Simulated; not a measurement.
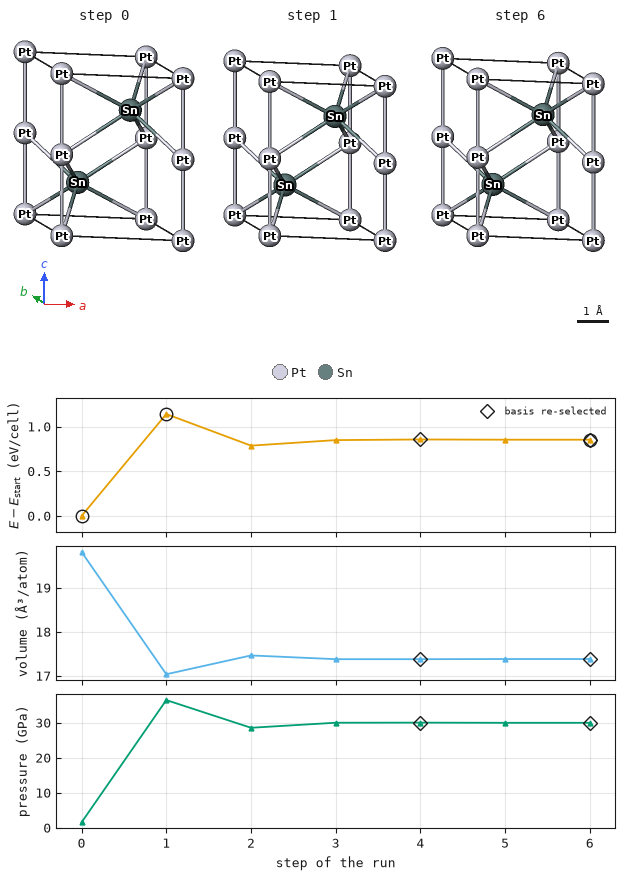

Frames of a relaxation of solid SnPt (set up in P6_3/mmc), marked on the history of the run. A ball-and-stick model of the cell of the calculation, seen slightly off an axis.

The run lets cell and atoms move.

Level of theory: Kohn-Sham DFT of a periodic cell, PBEsol, built-in PAW.

Input file:
```yaml
crystal:
  lattice:
    - [4.1014, 0.0, 0.0]
    - [-2.0507, 3.5519165911, 0.0]
    - [0.0, 0.0, 5.4405]
  atoms:
    - { symbol: Pt, position: [0.0, 0.0, 0.5] }
    - { symbol: Pt, position: [0.0, 0.0, 0.0] }
    - { symbol: Sn, position: [0.6666666667, 0.3333333333, 0.75] }
    - { symbol: Sn, position: [0.3333333333, 0.6666666667, 0.25] }
hamiltonian:
  xc: pbesol
  pseudopotentials: { kind: paw }
kpoints:
  mp_grid: { grid: [8, 8, 5] }
scf:
  occupations: { method: fermi_dirac, width: 0.05 }
output:
  forces: true
  stress: true
  eigenvalues: true
  write_density: true
  write_potential: true
  elf: true
  volumetric_format: npy
relax:
  f_tol: 0.01
  max_steps: 40
  cell: { stress_tol: 0.05, p_target: 30.0 }
```

Launched with:
```bash
dft run input.yaml --threads 2 --pin off --max-ram 5632MiB --backend cpu --events-out ev --progress --plain --runs-dir out
```

Describe the path.

Answer. The atoms keep their places relative to the cell (all moves are under 0.005 Å). The volume changes by −12.3 %, with a = b 4.101 → 3.909 Å (−4.7 %), c 5.441 → 5.254 Å (−3.4 %). Near-neighbour distances that change, for instance: Pt–Sn 2.731 → 2.611 Å, Pt–Pt 2.720 → 2.627 Å. The space group stays P6_3/mmc (No. 194). The energy rises by 0.854 eV per cell of the calculation in 4 accepted moves (6 points after the start). With the target pressure of 30 GPa, the enthalpy E + pV changes by −0.967 eV per cell of the calculation. All forces vanish by symmetry, so only the cell relaxes. The pressure goes from 1.58 to 30.00 GPa. The SCF was repeated twice at an unchanged geometry on a basis and grid sized afresh for the cell, which shifted the energy by 7.0 meV per cell of the calculation at most. The run took 20 s on 2 threads of Arm Neoverse V2, on a shared host, peak memory 0.42 GiB. Energy changes below include the shifts from bases selected anew. From step 0 to 1: volume −14.0 %, energy +1.141 eV per cell of the calculation. From step 1 to 6: volume +2.0 %, energy −0.287 eV per cell of the calculation.

| step | E − E(0), meV/atom | pressure, GPa | volume, Å³/atom | note |
| --- | --- | --- | --- | --- |
| 0 | 0.00 | 1.58 | 19.814 |  |
| 1 | 285.30 | 36.49 | 17.038 |  |
| 2 | 196.85 | 28.58 | 17.465 |  |
| 3 | 212.36 | 30.02 | 17.380 |  |
| 4 | 214.12 | 30.05 | 17.380 | same geometry, new basis |
| 5 | 213.48 | 30.00 | 17.383 |  |
| 6 | 213.48 | 30.00 | 17.383 | same geometry, new basis |
